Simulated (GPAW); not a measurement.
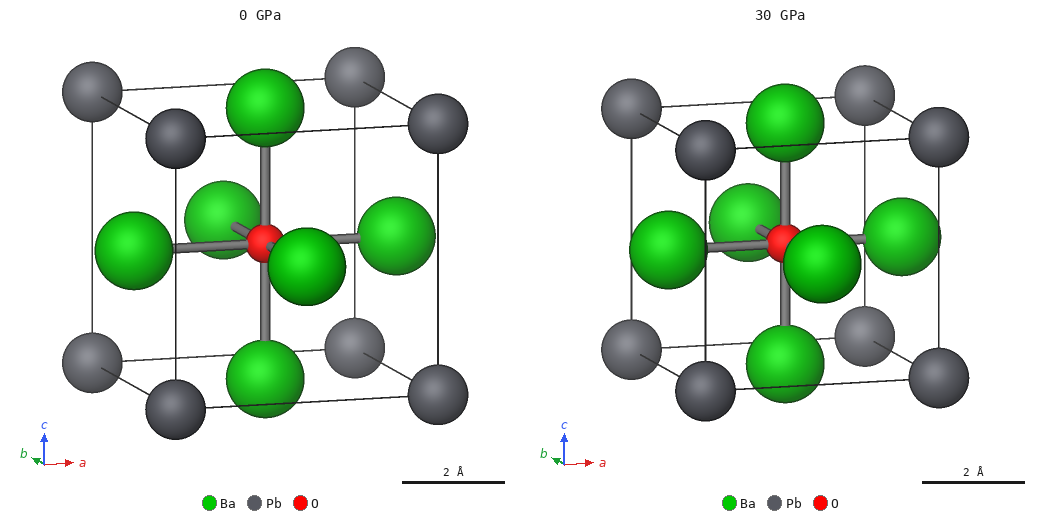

Ba₃PbO, cubic antiperovskite, space group Pm-3m (No. 221), relaxed (cell and atoms) under a series of hydrostatic pressures; the conventional cell is drawn at the lowest and the highest, to one scale (sticks follow a distance rule). The start was a structure as deposited in the Crystallography Open Database.

Alike in all runs: GPAW 26.7.0; functional PBEsol; potentials PAW data sets generated in the run's folder for this functional; cutoff 800 eV; k mesh 4 × 4 × 4 on the run's cell of 5 atoms; occupations fermi-dirac, width 0.05 eV; no spin polarisation; no spin-orbit coupling.

| pressure (GPa) | volume (Å³/atom) | a (Å) |
| --- | --- | --- |
| 0.0 | 32.112 | 5.435 |
| 2.0 | ? | ? |
| 4.9 | 29.027 | 5.255 |
| 10.0 | 26.992 | 5.129 |
| 20.0 | 24.350 | 4.956 |
| 29.9 | 22.578 | 4.833 |

Q: What equation of state do the given rows imply, and what volume does it predict for the missing row?

A: The fit gives V0 = 32.10 Å³/atom, B0 = 40 GPa and B0′ = 4.3, which puts the volume at 2.0 GPa at 30.67 Å³/atom. The run gave volume 30.688 Å³/atom; a 5.354 Å.

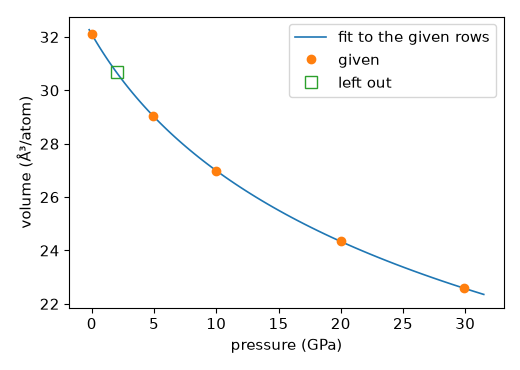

Volume against pressure, with the fit. The structure was kept in its own symmetry, so a change to another phase within this range wouldn't be seen.

Caveat: later steps reuse the first step's grids; spin-orbit coupling is left out, which matters for Pb, in volumes and forces too.

Timing: 6 timed runs behind this (PBEsol cell relaxation; inputs of 5 atoms) needed 2.7 to 5.4 min of wall time each (median 4.3 min), on one thread of Arm Neoverse V2. The hosts were shared, so the times are rough.
